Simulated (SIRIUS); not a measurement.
```
Ti
1.0
     2.95000    0.00000    0.00000
    -1.47500    2.55477    0.00000
     0.00000    0.00000    4.68000
Ti
2
Direct
  0.66667 0.33333 0.75000
  0.33333 0.66667 0.25000
```

Space group P6₃/mmc.

All numbers below come from Kohn-Sham DFT of a periodic cell, PBEsol, all-electron FP-LAPW (SIRIUS 7.12.0).

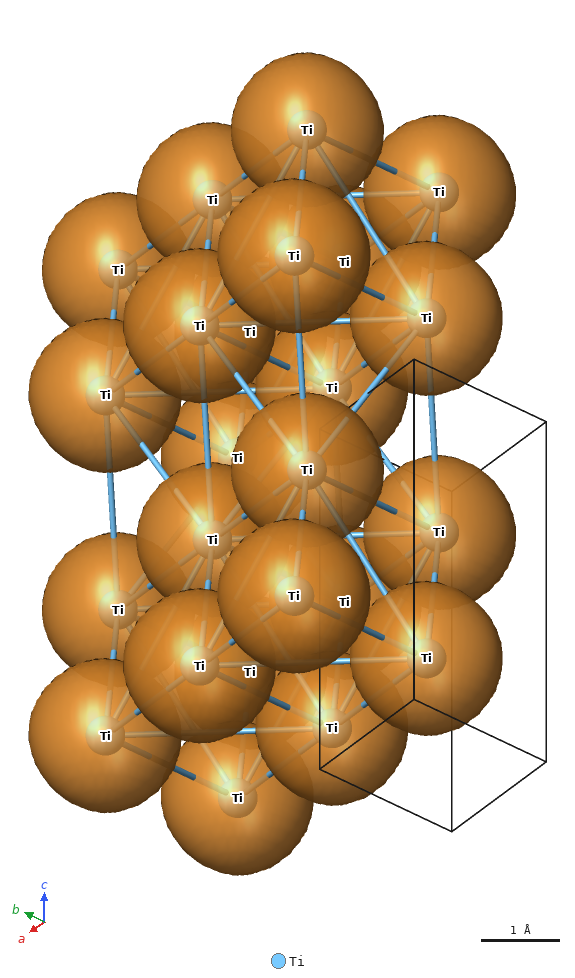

Ti. Isosurface of the electron density at 0.4 e/Å³ (orange), seen at an oblique angle. Sticks mark near contacts.

How is the density connected at this value?

At this value the density breaks into separate islands. It bridges none of the near contacts. It is pinched off along the sampled Ti–Ti (2.89 Å) and Ti–Ti (2.95 Å) contacts. On the grid the lowest density along these lines, outside the cores, is 0.19 e/Å³ (Ti–Ti, 2.89 Å) and 0.19 e/Å³ (Ti–Ti, 2.95 Å).

Cost: a run of the PBEsol single point behind this (2 atoms in its input) took 44 s (wall time) on one thread of Arm Neoverse V2. The host was shared, so the time is rough.
